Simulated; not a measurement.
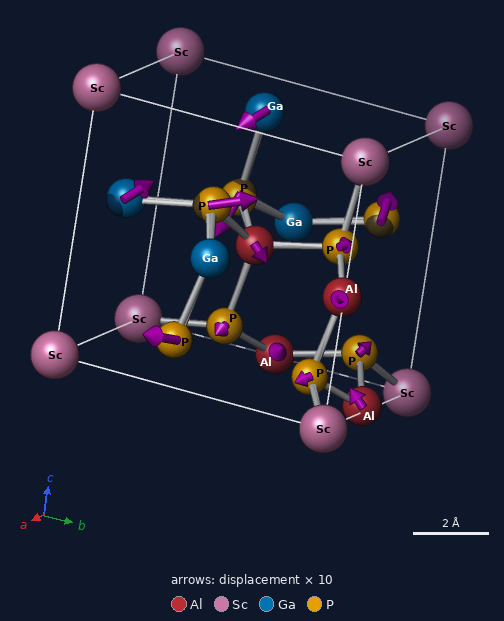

A relaxation of a defect cell of composition ScAl$_{4}$Ga$_{3}$P$_{8}$ (cell charge −1) (coarse preliminary run). The starting structure is drawn faded, the final one solid; purple arrows show the displacements, 10 times their true length.

The picture is a ball-and-stick view of the cell of the calculation, seen slightly off an axis.

Case: Sc on a Ga site (a), charge -1, atoms relaxed at the host's cell.

These are results of DFT PBE, scalar-relativistic, plane waves, PAW, not measurements.

The input:
```yaml
crystal:
  lattice:
    - [3.8960751457, 3.8960751457, -5.5019999399]
    - [-3.8960751457, 3.8960751457, 5.5019999399]
    - [3.8960751457, -3.8960751457, 5.5019999399]
  atoms:
    - { symbol: Al, position: [0.5, 0.5082244954, 0.4917755046] }
    - { symbol: Al, position: [0.5, -0.0082244954, 0.0082244954] }
    - { symbol: Al, position: [-0.0164489907, -0.0082244954, 0.4917755046] }
    - { symbol: Al, position: [0.0164489907, 0.5082244954, 0.0082244954] }
    - { symbol: Sc, position: [0.0, 0.0, 0.0], spin: 0.2 }
    - { symbol: Ga, position: [0.0, 0.5, 0.5] }
    - { symbol: Ga, position: [0.5, 0.4829050121, -0.0170949879] }
    - { symbol: Ga, position: [0.5, 0.0170949879, 0.5170949879] }
    - { symbol: P, position: [0.7599868624, 0.3971632314, 0.637176369] }
    - { symbol: P, position: [0.7320767022, 0.8532550957, 0.1211783935], spin: 0.2 }
    - { symbol: P, position: [0.2400131376, 0.8771895067, 0.637176369] }
    - { symbol: P, position: [0.2679232978, 0.3891016913, 0.1211783935], spin: 0.2 }
    - { symbol: P, position: [0.2400131376, 0.362823631, 0.6028367686] }
    - { symbol: P, position: [0.2679232978, 0.8788216065, 0.1467449043], spin: 0.2 }
    - { symbol: P, position: [0.7320767022, 0.8788216065, 0.6108983087], spin: 0.2 }
    - { symbol: P, position: [0.7599868624, 0.362823631, 0.1228104933] }
  host:
    lattice:
      - [3.8960751457, 0.0, 0.0]
      - [0.0, 3.8960751457, 0.0]
      - [0.0, 0.0, 5.5019999399]
    atoms:
      - { symbol: Al, position: [0.5, 0.5, 0.5] }
      - { symbol: Ga, position: [0.0, 0.0, 0.0] }
      - { symbol: P, position: [0.0, 0.5, 0.2511565535] }
      - { symbol: P, position: [0.5, 0.0, 0.7488434465] }
total_charge: -1
basis:
  ecutwfc: 420
  xc_grid: 2
kpoints:
  mp_grid: { grid: [1, 1, 1], shift: [0.0, 0.0, 0.0] }
hamiltonian:
  xc: pbe
scf:
  occupations: { method: gaussian, width: 0.01 }
output:
  forces: true
  stress: false
  eigenvalues: true
  populations: true
  charged_corrections:
    defect_position: [0.0, 0.0, 0.0]
    epsilon: [[11.5754, 0.0, 0.0], [0.0, 11.5754, 0.0], [0.0, 0.0, 11.6347]]
magnetization:
  spin_polarized: true
relax:
  adjacent_minimum: "off"
  f_tol: 0.025
  max_steps: 45
```

Command:
```bash
dft run input.yaml --threads 4 --pin off --max-ram 8192MiB --backend cpu --events-out ev --progress --plain --runs-dir out
```

Describe the change and its energy.

The largest moves, 0.14 Å, are those of P9, P11, P13 and P16. P9 goes along [1 2 1]. By element the largest moves are P 0.14 Å, Ga 0.11 Å, Al 0.07 Å. Sc stays in place. The cell stays as it was. Near-neighbour distances that change, for instance: Ga7–P13 2.419 → 2.489 Å, Ga7–P10 2.363 → 2.394 Å, Sc5–P10 2.477 → 2.462 Å, Al1–P12 2.359 → 2.352 Å. Bond angles that change, for instance: P9–Ga6–P11 102.2° → 95.6°, Al2–P11–Al3 116.6° → 122.4°, P9–Ga6–P13 113.2° → 116.8°. Over 4 geometry steps the energy falls by 91.4 meV per cell of the calculation. Largest force component: 0.37 eV/Å at the start, 0.0092 eV/Å at the end.

Limits of the set-up: the periodic images lie only 7.8 Å apart, so the values are limited by the cell's size; the cell is charged, on a uniform background, and energies carry no finite-size correction.

The PBE relaxation behind this (16 atoms in its input) needed 9.7 s on 4 threads of Arm Neoverse V1, with a peak memory of 0.6 GiB. The machine was shared, and the program was a development build.
